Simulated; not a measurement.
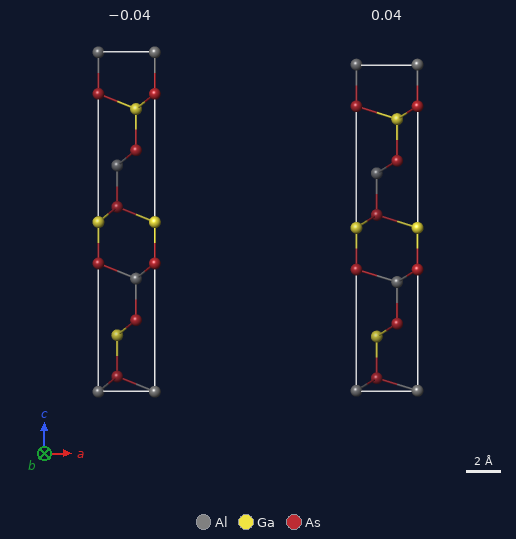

Solid AlGaAs$_{2}$ (set up in R3m), under biaxial strain in the a–b plane (c and atoms relaxed), with energies (extrapolated to zero smearing) counted from the relaxed crystal, which is the row at zero. The picture shows the first and the last member. A ball-and-stick model of the cell of the calculation, seen along the b axis.

Computed with an electronic-structure code: DFT PBEsol, scalar-relativistic, plane waves, PAW. (plane-wave cutoff 420 eV; k-point mesh 12 × 12 × 2; occupations gaussian; smearing width 0.02 eV; no spin polarisation; force threshold 0.008 eV/Å)

```csv
strain,energy (meV/atom),a (Å),c (Å)
−0.04,38.89,3.848,20.050
−0.02,?,?,?
0.0,0.00,4.009,19.633
0.02,8.77,4.089,19.442
0.04,33.37,4.169,19.265
```

Q: One row is withheld. What does the calculation give there?

A: A parabola through three neighbouring rows (−0.04, 0.0, 0.02) gives, with Lagrange weights, (0.3333)(38.89) + (1.0000)(0.00) + (−0.3333)(8.77) = 10.04 meV/atom. The calculation gives 9.31 meV/atom (a = 3.928 Å, c = 19.836 Å). The estimate is 0.73 meV/atom too high. From the first member to the last: As–Ga 2.396 → 2.524 Å, Al–As 2.397 → 2.518 Å, As–Ga 2.437 → 2.462 Å.

The whole series:

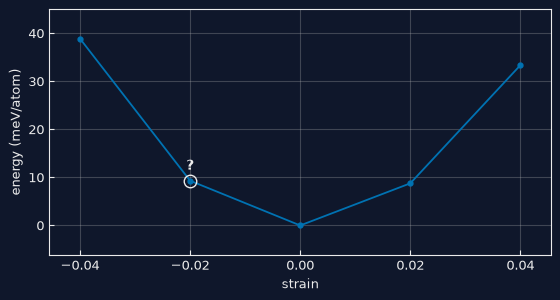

Whether another phase lies lower wasn't checked.

Wall times with 12 atoms in the input, where recorded: PBEsol single point, 92 s on one thread of Arm Neoverse V2; PBEsol cell relaxation (4 runs), 3.7 to 4 min each on one thread of Intel Xeon 6975P-C (Granite Rapids). The times give a sense of scale, and aren't a controlled comparison. The hosts were shared with other jobs. The program was a development build.
